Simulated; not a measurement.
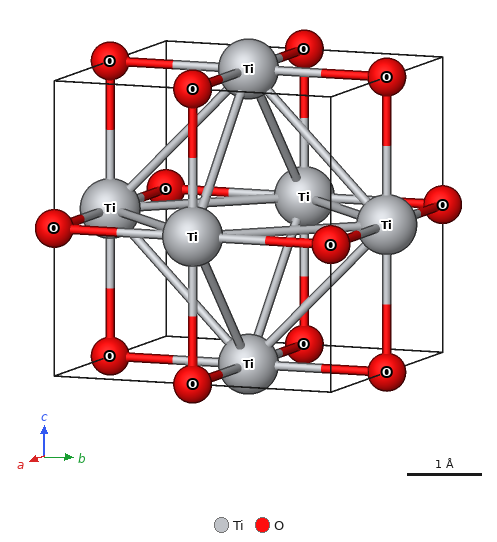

*The input geometry (ball-and-stick view of the cell of the calculation, seen slightly off an axis). An atom can appear more than once, as a periodic image.*

Near neighbours in the periodic cell (some may lie outside the picture): Ti has 4 O at 2.03 Å and 8 Ti at 2.87 Å; O has 4 Ti at 2.03 Å.

## Single-point calculation of TiO

System: TiO (6 atoms in the cell).
Method: DFT r2SCAN, scalar-relativistic, plane waves, PAW, spin-polarised.

The structure derives from a Materials Project entry.

## What the program printed
```
Engine: dft, x86_64-unknown-linux-gnu
Pseudopotentials: kind: paw
Pseudopotential: Ti, paw, valence charge 12, recommended cutoff 500 eV (meta_gga), Ti.paw
Pseudopotential: O, paw, valence charge 6, recommended cutoff 500 eV (meta_gga), O.paw
Functional definition: r2SCAN
  parameter k0 = 0.174
  parameter k1 = 0.065
  parameter a1 = 4.9479
  exchange = r2scan_x(k0 = k0, k1 = k1, a1 = a1)
  correlation = r2scan_c
Crystal: 6 atoms, lattice volume = 66.852 Å³
Basis set: ecut = 500 eV, 1743 PW (Γ), exchange–correlation on 120×120×120 points (64 copies of the dense FFT grid, shifted against one another)
Bands: 34, of which v1, the nominal top of the filled ones, is band 27 counted from 1 (26 counted from 0)
Symmetry: 48 space group operations
Space group: Pm-3m (ITA 221), of the structure as read, at distance tolerance 4.1e-5 Å
Magnetic group: BNS 221.92 (UNI 1594), of the structure as read, at distance tolerance 4.1e-5 Å
k-points: 84 of 1728
Non-local potential: Ti, projectors of the file, l = 0: 3, l = 1: 2, l = 2: 3, l = 3: 1
Non-local potential: O, projectors of the file, l = 0: 2, l = 1: 2, l = 2: 1
PAW form: soft (Blöchl's): semilocal exchange-correlation on the pseudo side does not see the compensation charge
PAW frozen core: Ti, regenerated for the run's functional (the file was generated under x = pbe(κ = 0.804, μ = 0.2195149727645171), c = pbe(β = 0.06672455060314922))
PAW frozen core: O, regenerated for the run's functional (the file was generated under x = pbe(κ = 0.804, μ = 0.2195149727645171), c = pbe(β = 0.06672455060314922))
PAW one-centre angular grid: Ti, 590 points (default); XC on 160 Gauss nodes
PAW one-centre angular grid: O, 302 points (default); XC on 160 Gauss nodes
Initial density: superposition of atomic densities (chi_scale 0.1, normalization cell, long waves kept (reshape's long-wave potential 0.02 eV rms))
Starting moments: Σ|m| = 0.78 μB on 3 of 6 sites
Initial wavefunctions: pseudopotential atomic-orbital guess
Functional: x = r2scan, c = r2scan; τ floored in thin density (d = 2e-4 eV/Å³)
SCF iter   1: F=—  HF=-9226.428800 eV  |F-HF|=—  |Δ(HF+E_count)|=         —  Δρ=3.65e-2 (↑3.65e-2 ↓3.47e-2)  dr2=4.39e0  dr2_τ=2.90e-2  dr2_m=9.86e-3  M=0.635 μB ∫|m|=0.690 μB  β_m=1.00  ethr=3.10e-3  ⟨swp⟩=5.0  Hψ=22536  notcnv=0
Mixer restart at iter 1: flushing history
preconditioner: auto → Kerker (q_TF=auto, 2.633 Å⁻¹)  [metal: Δε(μ)=0.016 eV  Ē_g=9.495 eV  σ=0.150 eV  W_gap=0.06  n_scr=18 (ndim 8)  ℏωp=24.9 eV  f_vac=0.000  D(μ)=4.21/eV (n_scr^D=32)]
spin=Collinear: Kerker preconditioning applied to the charge; magnetization (m = ρ↑ − ρ↓) channel mixes plain (no charge-response kernel on spin).
SCF iter   2: F=—  HF=-9227.130413 eV  |F-HF|=—  |Δ(HF+E_count)|=   7.02e-1  Δρ=2.24e-2 (↑2.24e-2 ↓2.16e-2)  dr2=2.23e0  dr2_τ=1.05e-2  dr2_m=8.34e-4  M=0.717 μB ∫|m|=0.748 μB  β_m=0.43  ethr=3.10e-3  ⟨swp⟩=2.0  Hψ=8850  notcnv=0  defer=230  κ⁻¹=1.0e0(r=1)
SCF iter   3: F=—  HF=-9227.329302 eV  |F-HF|=—  |Δ(HF+E_count)|=   1.99e-1  Δρ=1.32e-2 (↑1.29e-2 ↓1.32e-2)  dr2=1.03e0  dr2_τ=2.82e-3  dr2_m=5.44e-3  M=0.825 μB ∫|m|=0.837 μB  β_m=1.00  ethr=3.10e-3  ⟨swp⟩=2.0  Hψ=8582  notcnv=0  defer=227  κ⁻¹=4.4e-2(r=2)
SCF iter   4: F=—  HF=-9227.026352 eV  |F-HF|=—  |Δ(HF+E_count)|=   3.03e-1  Δρ=7.82e-3 (↑7.38e-3 ↓7.82e-3)  dr2=1.97e-1  dr2_τ=2.24e-3  dr2_m=3.15e-4  M=0.972 μB ∫|m|=0.979 μB  β_m=1.00  ethr=1.91e-3  ⟨swp⟩=2.1  Hψ=8626  notcnv=0  defer=229  κ⁻¹=1.4e-2(r=3)
SCF iter   5: F=—  HF=-9227.016295 eV  |F-HF|=—  |Δ(HF+E_count)|=         —  Δρ=5.89e-3 (↑5.50e-3 ↓5.89e-3)  dr2=4.77e-2  dr2_τ=1.11e-3  dr2_m=9.21e-4  M=1.098 μB ∫|m|=1.111 μB  β_m=1.00  ethr=3.64e-4  ⟨swp⟩=2.1  Hψ=9242  notcnv=0  defer=230
Mixer restart at iter 5: flushing history
SCF iter   6: F=—  HF=-9227.050199 eV  |F-HF|=—  |Δ(HF+E_count)|=   3.39e-2  Δρ=4.41e-3 (↑4.20e-3 ↓4.41e-3)  dr2=3.22e-2  dr2_τ=6.17e-4  dr2_m=3.55e-4  M=1.146 μB ∫|m|=1.161 μB  β_m=1.00  ethr=8.82e-5  ⟨swp⟩=1.0  Hψ=6447  notcnv=0  defer=220  κ⁻¹=1.0e0(r=1)
SCF iter   7: F=—  HF=-9227.088655 eV  |F-HF|=—  |Δ(HF+E_count)|=   3.85e-2  Δρ=1.44e-3 (↑1.44e-3 ↓1.43e-3)  dr2=4.78e-3  dr2_τ=5.69e-5  dr2_m=2.48e-4  M=1.282 μB ∫|m|=1.301 μB  β_m=1.00  ethr=5.96e-5  ⟨swp⟩=2.5  Hψ=10142  notcnv=0  defer=222  κ⁻¹=1.1e-3(r=2)
SCF iter   8: F=—  HF=-9227.089732 eV  |F-HF|=—  |Δ(HF+E_count)|=   1.08e-3  Δρ=8.97e-4 (↑7.55e-4 ↓8.97e-4)  dr2=2.01e-3  dr2_τ=2.73e-5  dr2_m=3.25e-5  M=1.221 μB ∫|m|=1.237 μB  β_m=1.00  ethr=8.84e-6  ⟨swp⟩=2.0  Hψ=8132  notcnv=0  defer=221  κ⁻¹=7.7e-4(r=3)
SCF iter   9: F=—  HF=-9227.091127 eV  |F-HF|=—  |Δ(HF+E_count)|=   1.40e-3  Δρ=6.07e-4 (↑4.06e-4 ↓6.07e-4)  dr2=6.68e-4  dr2_τ=8.24e-6  dr2_m=3.18e-5  M=1.158 μB ∫|m|=1.174 μB  β_m=1.00  ethr=3.73e-6  ⟨swp⟩=2.5  Hψ=8343  notcnv=0  defer=219  κ⁻¹=7.7e-4(r=4)
SCF iter  10: F=—  HF=-9227.091050 eV  |F-HF|=—  |Δ(HF+E_count)|=   7.75e-5  Δρ=2.96e-4 (↑2.77e-4 ↓2.96e-4)  dr2=1.50e-4  dr2_τ=3.40e-6  dr2_m=1.66e-6  M=1.115 μB ∫|m|=1.130 μB  β_m=1.00  ethr=1.24e-6  ⟨swp⟩=2.5  Hψ=9114  notcnv=0  defer=219  κ⁻¹=7.7e-4(r=5)
SCF iter  11: F=—  HF=-9227.090943 eV  |F-HF|=—  |Δ(HF+E_count)|=   1.07e-4  Δρ=2.21e-4 (↑2.21e-4 ↓1.97e-4)  dr2=3.20e-5  dr2_τ=1.65e-6  dr2_m=1.35e-5  M=1.119 μB ∫|m|=1.134 μB  β_m=1.00  ethr=2.77e-7  ⟨swp⟩=2.2  Hψ=10447  notcnv=0  defer=219  κ⁻¹=1.5e-4(r=6)
SCF iter  12: F=—  HF=-9227.091115 eV  |F-HF|=—  |Δ(HF+E_count)|=   1.72e-4  Δρ=1.75e-4 (↑1.75e-4 ↓1.71e-4)  dr2=1.09e-5  dr2_τ=1.02e-6  dr2_m=1.46e-5  M=1.140 μB ∫|m|=1.155 μB  β_m=1.00  ethr=5.92e-8  ⟨swp⟩=2.0  Hψ=10367  notcnv=0  defer=219  κ⁻¹=4.0e-5(r=7)
SCF iter  13: F=—  HF=-9227.091173 eV  |F-HF|=—  |Δ(HF+E_count)|=   5.80e-5  Δρ=6.01e-5 (↑6.01e-5 ↓5.25e-5)  dr2=5.08e-7  dr2_τ=9.88e-8  dr2_m=1.71e-6  M=1.180 μB ∫|m|=1.196 μB  β_m=1.00  ethr=2.01e-8  ⟨swp⟩=3.0  Hψ=11129  notcnv=0  defer=219  κ⁻¹=4.0e-6(r=8)
SCF iter  14: F=—  HF=-9227.091148 eV  |F-HF|=—  |Δ(HF+E_count)|=   2.55e-5  Δρ=2.35e-5 (↑2.35e-5 ↓2.15e-5)  dr2=2.78e-7  dr2_τ=1.50e-8  dr2_m=1.51e-7  M=1.186 μB ∫|m|=1.202 μB  β_m=1.00  ethr=9.40e-10  ⟨swp⟩=3.0  Hψ=11744  notcnv=0  defer=219  κ⁻¹=3.3e-6(r=8)
SCF iter  15: F=—  HF=-9227.091160 eV  |F-HF|=—  |Δ(HF+E_count)|=   1.21e-5  Δρ=1.99e-5 (↑1.96e-5 ↓1.99e-5)  dr2=1.20e-7  dr2_τ=1.25e-8  dr2_m=1.90e-7  M=1.181 μB ∫|m|=1.196 μB  β_m=1.00  ethr=5.15e-10  ⟨swp⟩=2.9  Hψ=10706  notcnv=0  defer=219  κ⁻¹=7.7e-6(r=8)
SCF iter  16: F=—  HF=-9227.091166 eV  |F-HF|=—  |Δ(HF+E_count)|=   6.14e-6  Δρ=1.47e-5 (↑1.47e-5 ↓1.39e-5)  dr2=8.04e-8  dr2_τ=6.70e-9  dr2_m=9.52e-8  M=1.176 μB ∫|m|=1.192 μB  β_m=1.00  ethr=2.22e-10  ⟨swp⟩=3.0  Hψ=10996  notcnv=0  defer=219  κ⁻¹=4.2e-6(r=8)
SCF iter  17: F=—  HF=-9227.091168 eV  |F-HF|=—  |Δ(HF+E_count)|=   2.45e-6  Δρ=4.08e-6 (↑4.08e-6 ↓3.58e-6)  dr2=2.86e-8  dr2_τ=4.50e-10  dr2_m=2.26e-9  M=1.169 μB ∫|m|=1.185 μB  β_m=1.00  ethr=1.49e-10  ⟨swp⟩=3.2  Hψ=12428  notcnv=0  defer=220  κ⁻¹=9.3e-6(r=8)
SCF iter  18: F=—  HF=-9227.091168 eV  |F-HF|=—  |Δ(HF+E_count)|=   7.41e-7  Δρ=1.55e-5 (↑1.55e-5 ↓1.49e-5)  dr2=5.53e-9  dr2_τ=7.55e-9  dr2_m=1.40e-7  M=1.169 μB ∫|m|=1.185 μB  β_m=1.00  ethr=5.30e-11  ⟨swp⟩=11.5  Hψ=35358  notcnv=0  κ⁻¹=1.1e-5(r=8)
SCF iter  19: F=—  HF=-9227.091168 eV  |F-HF|=—  |Δ(HF+E_count)|=   8.30e-7  Δρ=1.05e-6 (↑1.05e-6 ↓1.02e-6)  dr2=9.92e-10  dr2_τ=4.60e-11  dr2_m=2.50e-10  M=1.170 μB ∫|m|=1.185 μB  β_m=1.00  ethr=1.02e-11  ⟨swp⟩=7.9  Hψ=30330  notcnv=0  κ⁻¹=4.1e-5(r=8)
SCF iter  20: F=-9227.091168 eV  HF=-9227.091168 eV  |F-HF|=2.10e-9  |Δ(HF+E_count)|=   6.28e-8  Δρ=8.62e-7 (↑8.62e-7 ↓6.28e-7)  dr2=2.94e-10  dr2_τ=2.29e-11  dr2_m=2.07e-10  M=1.170 μB ∫|m|=1.186 μB  ethr=1.84e-12  ⟨swp⟩=5.2  Hψ=32188  notcnv=0
SCF 1 converged in 20 iterations: F = -9227.091168 eV  dr2 = 2.94e-10
  greatest PAW one-centre occupation: 1.002 electrons in one spin orbital (limit 2), on the Ti atom at site 2 (counted from 0), in its partial waves of l = 1
```

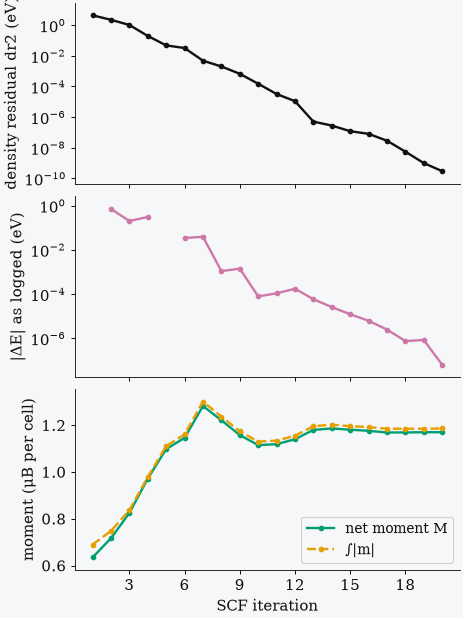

*Convergence of the self-consistent field: density residual dr2, size of the energy change and magnetic moment against the SCF iteration.*

The residual falls at every step. The net moment goes from 0.6 to 1.2 μB per cell.

```
this state was not tested for a lower state beside it, because the mixer in use, unlike msr1, does not test its closes by its own steps (another_mixer; see scf.mixing.algorithm and scf.lower_state_search)
SCF converged after 20 iterations
Magnetization: 1.1704 μB (27.5852 up, 26.4148 down)
Absolute magnetization: 1.1870 μB (∫|ρ↑−ρ↓|, with the PAW one-centre terms)
Spin contamination: 0.0023 ħ² per cell (⟨S²⟩ above its minimum at these occupations)
Per-site moments (μB) at R_I (Å): [(0.2177846561631995, 0.83707676716125), (0.21778465616319925, 0.83707676716125), (0.21778465616319925, 0.83707676716125), (0.002849944189211102, 0.83707676716125), (0.002849944189211133, 0.83707676716125), (0.002849944189211249, 0.83707676716125)]
Free energy (F): -9227.091168 eV
Harris-Foulkes:  -9227.091168 eV  (|F-HF|=2.10e-9)
Internal energy: -9227.051263 eV  (E = F + TS)
E sigma→0 (E₀):  -9227.071216 eV
Entropy (-TS):   -0.039905 eV (-6.651 meV/atom)
Fermi energy:    13.224343 eV
--- Per-component energies (eV) ---
  E_band       = -498.120476
  E_kinetic    = 1354.158801
  E_local      = -3295.814853  (includes V_loc(G=0)·N_el)
  E_nonlocal   = 160.641874
  E_hartree    = 1302.620768
  E_xc         = -502.769817
  E_vxc        = -720.708027  (∫ρ·V_xc dr)
  E_paw        = -3649.368996  (= ΣΔE_a)
  E_vpaw       = -649.457276  (= ΣTr[D̂ρ^β])
  E_aug_tail   = 0.003009  (compensation charges beyond the density's cutoff)
  E_vtau       = 47.814695  (kinetic-family band-sum trace: ∫τ·v_τ [+ j·A + Jᵃ·Aᵃ] dr)
  E_ewald      = -4595.665855
  E_core_change = -0.856194  (= ΣΔE_core)
  E_smearing   = -0.039905  (= −TS)
  E_closure    = 0.000000  (closes the sum)
  Σ components = -9227.091168   (vs F -9227.091168, Δ=0.00e0)
--- Forces (eV/Å), atoms counted from 1 ---
  atom   1  Ti    -0.00000000    -0.00000000     0.00000000
  atom   2  Ti     0.00000000    -0.00000000    -0.00000000
  atom   3  Ti    -0.00000000    -0.00000000     0.00000000
  atom   4  O      0.00000000    -0.00000000     0.00000000
  atom   5  O     -0.00000000    -0.00000000     0.00000000
  atom   6  O      0.00000000    -0.00000000    -0.00000000
  max |Σ_I F_I| component: 5.23e-29 eV/Å
--- Stress (GPa, compression-positive) ---
       -0.026644      -0.000000       0.000000
       -0.000000      -0.026644       0.000000
        0.000000       0.000000      -0.026644
  P = ⅓ Tr σ = -0.0266 GPa (-0.266 kbar)
--- Band table (eV; the first three rows and the last of 168) ---
  k-point 0 ↑: bands = ["-46.5595", "-46.4033", "-46.4033", "-21.9945", "-21.9945", "-21.9945", "-21.7430", "-21.7430", "-21.7430", "-21.3811", "-21.3811", "-21.3811", "-8.1573", "-7.3825", "-7.3825", "7.4035", "7.4035", "7.4035", "8.7280", "8.8102", "8.8102", "8.8102", "9.9104", "9.9104", "9.9104", "11.5023", "11.5023", "11.5023", "14.6507", "14.6507", "14.6507", "15.4081", "15.4081", "15.8360"]
  k-point 1 ↑: bands = ["-46.5571", "-46.4057", "-46.4033", "-21.9902", "-21.9894", "-21.9894", "-21.7472", "-21.7446", "-21.7446", "-21.3913", "-21.3847", "-21.3847", "-8.1254", "-7.3821", "-7.3515", "7.3092", "7.4013", "7.4013", "8.6477", "8.7638", "8.7638", "8.7881", "9.8245", "9.8552", "9.8552", "11.5226", "11.6196", "11.6196", "14.6180", "14.7189", "14.7189", "15.4208", "15.4389", "15.9172"]
  k-point 2 ↑: bands = ["-46.5502", "-46.4125", "-46.4031", "-21.9776", "-21.9747", "-21.9747", "-21.7588", "-21.7495", "-21.7495", "-21.4202", "-21.3948", "-21.3948", "-8.0368", "-7.3817", "-7.2658", "7.0513", "7.3940", "7.3940", "8.2325", "8.6515", "8.6515", "8.9365", "9.6447", "9.7186", "9.7186", "11.5801", "11.9278", "11.9278", "14.5268", "14.8960", "14.8960", "15.4164", "15.4574", "16.0447"]
  k-point 83 ↓: bands = ["-46.1014", "-46.1014", "-46.1014", "-21.8973", "-21.8973", "-21.8973", "-21.4890", "-21.2338", "-21.2338", "-21.2338", "-20.8142", "-20.8142", "-6.6282", "-6.6282", "-6.6282", "5.4818", "5.7890", "5.7890", "5.7890", "6.5506", "6.5506", "6.5506", "9.9782", "9.9782", "12.8169", "12.8169", "12.8169", "13.8325", "16.2461", "16.2461", "16.2461", "16.3417", "16.3417", "16.4118"]
--- Löwdin populations: 6 sites ---
  site symbol       q [e]    m [muB]
     0     Ti     11.1889     0.3795
     1     Ti     11.1889     0.3795
     2     Ti     11.1889     0.3795
     3      O      6.7107    -0.0028
     4      O      6.7107    -0.0028
     5      O      6.7107    -0.0028
  spilling = 0.005576 (of n_electrons = 54.000000)
```

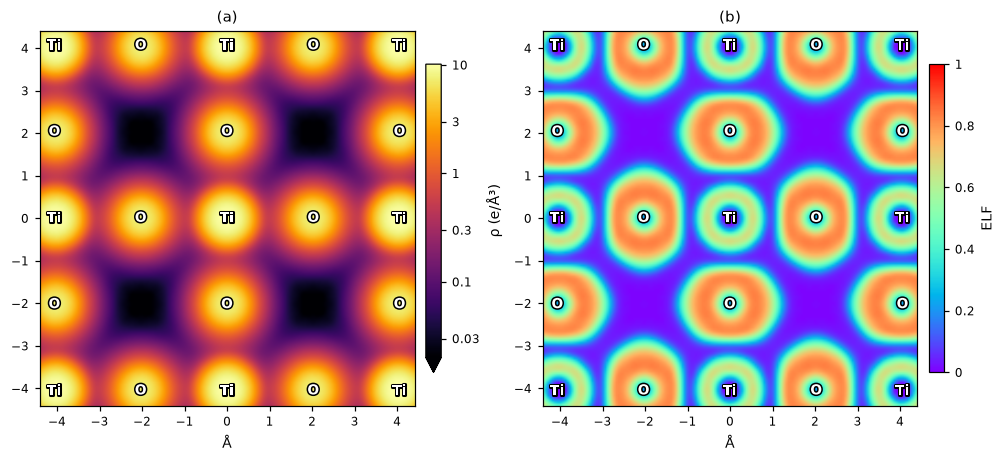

*(a) valence electron density; (b) ELF on the (100) plane of the conventional cell.*

Ti–O (2.03 Å): ρ at the midpoint is about 0.54 e/Å³; the ELF is about 0.15 at the midpoint; a polar contact without a shared pair, in a metal. Away from the nuclei the density in this plane falls to 0.02 e/Å³ at its lowest. The strong features right at Ti lie inside the PAW spheres (semicore, d or f shells) and say nothing about bonding. The fields are those of the smooth PAW valence density.

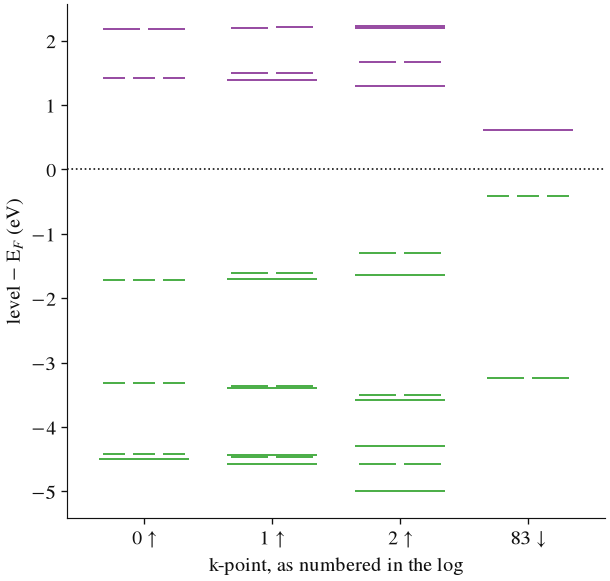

*Kohn–Sham levels near the Fermi level (dotted) at the few k-points that the log prints; levels within 0.02 eV of each other stand side by side.*

The system is metallic on the full mesh.

This output came from the following input.

## Input file
```yaml
crystal:
  lattice:
    - [4.0585540226, 0.0, 0.0]
    - [0.0, 4.0585540226, 0.0]
    - [0.0, 0.0, 4.0585540226]
  atoms:
    - { symbol: Ti, position: [0.5, 0.5, 0.0], spin: 0.26 }
    - { symbol: Ti, position: [0.0, 0.5, 0.5], spin: 0.26 }
    - { symbol: Ti, position: [0.5, 0.0, 0.5], spin: 0.26 }
    - { symbol: O, position: [0.0, 0.5, 0.0] }
    - { symbol: O, position: [0.5, 0.0, 0.0] }
    - { symbol: O, position: [0.0, 0.0, 0.5] }
basis:
  ecutwfc: 500
kpoints:
  mp_grid: { grid: [12, 12, 12] }
hamiltonian:
  xc: r2scan
scf:
  occupations: { method: gaussian, width: 0.15 }
output:
  forces: true
  stress: true
  eigenvalues: true
  populations: true
  write_density: true
  write_potential: true
  elf: true
  volumetric_format: npy
magnetization:
  spin_polarized: true
```

Launch command:
```bash
dft run input.yaml --threads 1 --pin off --max-ram 2560MiB --backend cpu --events-out ev --progress --plain --runs-dir out
```

## Key numbers

| quantity | value |
| --- | --- |
| outcome | converged |
| space group (tolerance 0.01 Å) | Pm-3m (221) |
| electrons treated | 54 |
| free energy | −9227.0912 eV |
| Fermi energy | 13.224 eV |
| gap on the k-point mesh | none (metallic) |
| net moment of the cell | 1.17 μB |
| integrated absolute moment | 1.19 μB |
| pressure | −0.03 GPa |
| largest force (length of the vector) | under 0.001 eV/Å |
| hardware | 1 thread of Intel Xeon @ 2.50GHz (Skylake/Cascade Lake), 192 GiB of memory available, shared host |
| wall time | 2.3 min |
| peak memory | 0.77 GiB |

## Remarks

The electronic state found may not be the lowest one. The program warns: no lower state was ruled out.
